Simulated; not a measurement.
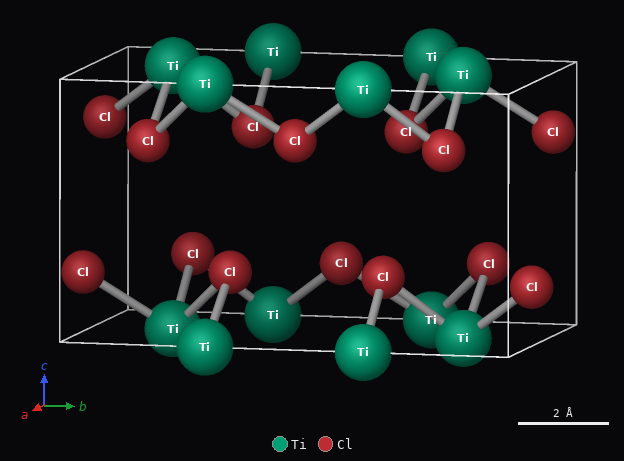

Crystal structure, ball-and-stick style, seen slightly off an axis. Thin lines show the conventional unit cell, with boundary atoms drawn in all their periodic places. Cell: a = 5.92 Å, b = 10.34 Å, c = 5.91 Å, α = 90.00°, β = 90.13°, γ = 90.00°.

The model was built from a structure listed in the Materials Project. Earlier steps of the study may have refined or changed the cell and positions. An electronic-structure calculation with the program was run on it.

Summary of the structure:

Its composition is TiCl3. The lattice is base-centred monoclinic and the space group C2/m (No. 12). One cell contains 4 Ti, 12 Cl, 16 atoms in all. The Ti atoms are each bonded to six Cl in an octahedral arrangement at about 2.4 Å. Each Cl atom is coordinated by two Ti in a bent arrangement at about 2.4 Å. Some metal-metal contacts may not be counted. The contacts within bonding distance build TiCl3 layers parallel to (001).

Setup: unnamed code, DFT PBE+D3(BJ), scalar-relativistic, plane waves, PAW; a basis cut at 420 eV, k-points about 0.18 Å⁻¹ apart, Gaussian smearing of 0.1 eV, collinear spins.

Which atoms carry magnetic moments in this run, and how do they order?

The state reached is ferromagnetic. Sizes: Ti 0.7 μB; net moment 2.0 μB in the run's cell of 8 atoms.

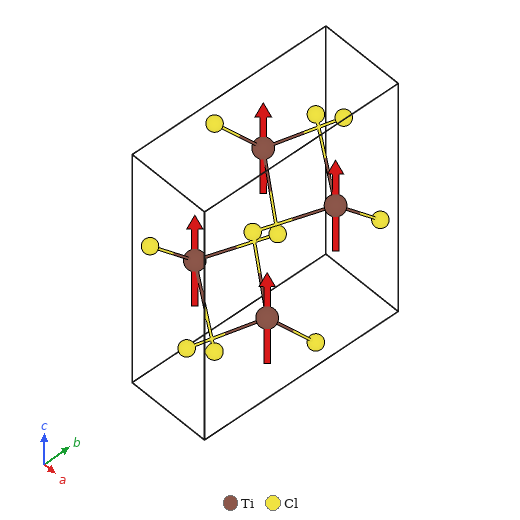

Site moments above 0.25 μB as arrows, small induced ones on non-metal atoms left out (red along the largest or up, blue against, purple across). The run's cell of 8 atoms is drawn in a reduced setting, so axes and origin can differ from the first picture.

How large a gap does the method give, if there is one?

No gap: in this calculation bands cross the Fermi level.

What are the atomic charges by Bader's partition?

Ti +1.78 e; Cl -0.59 e.

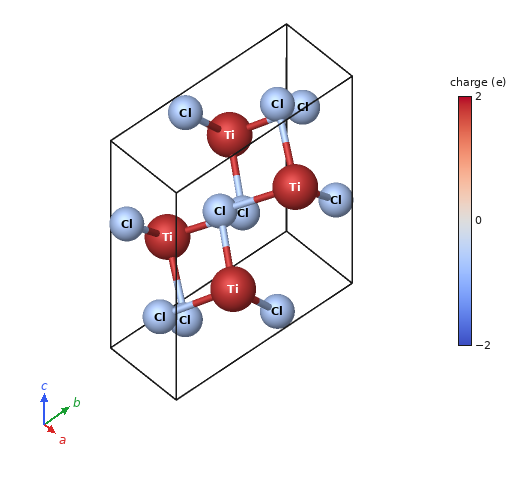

The atoms coloured by those charges. The run's cell of 8 atoms is drawn in a reduced setting, so axes and origin can differ from the first picture.

Does the calculation find this structure at rest?

Yes. All forces vanish to within 0.01 eV/Å. The pressure is 0.0 GPa, close to zero.

Timing: the run behind this (8 atoms in its input, 3 SCF iterations) took 11 min (wall time) on 2 threads of Intel Xeon at 2.5 GHz (Skylake/Cascade Lake), with a peak memory of 2.7 GiB. The command was `dft run input.yaml --threads 2 --pin off --max-ram 5120MiB --backend cpu --events-out ev --progress --plain --runs-dir out`. The host was shared, so the time is rough. The program was a development build.
